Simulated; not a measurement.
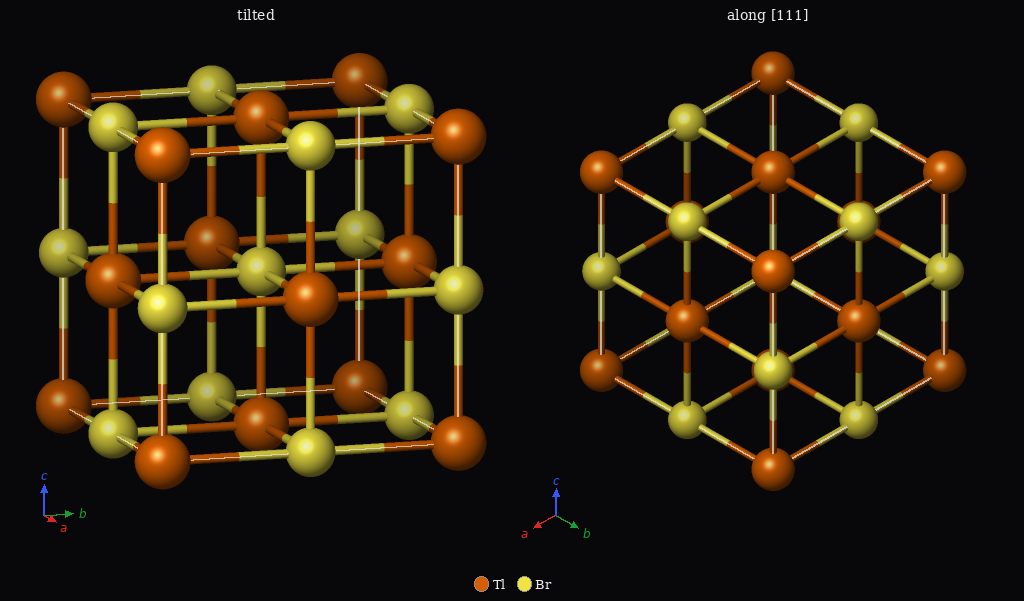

Ball-and-stick drawing of the structure, looking slightly off an axis and along [111]. One conventional unit cell is framed, with atoms on its boundary repeated.

Give a description of the structure.

The stoichiometry is TlBr. It belongs to space group Fm-3m (No. 225) and has a face-centred cubic lattice. It belongs to the family called rock salt (NaCl type). The cell has 8 atoms, namely 4 Tl, 4 Br. Tl is coordinated by six Br in an octahedral arrangement. Each Br atom is coordinated by six Tl in an octahedral arrangement. The bonds build a three-dimensional framework.

The model was built from a structure listed in the Materials Project. Atoms and cell were optimised with the program, DFT, PBE-D4, plane waves, PAW.

Timing: the PBE-D4 relaxation behind this (2 atoms in its input) needed 11 s on 2 threads of Arm Neoverse N1, with a peak memory of 0.37 GiB. The host was shared, and the program was a development build.
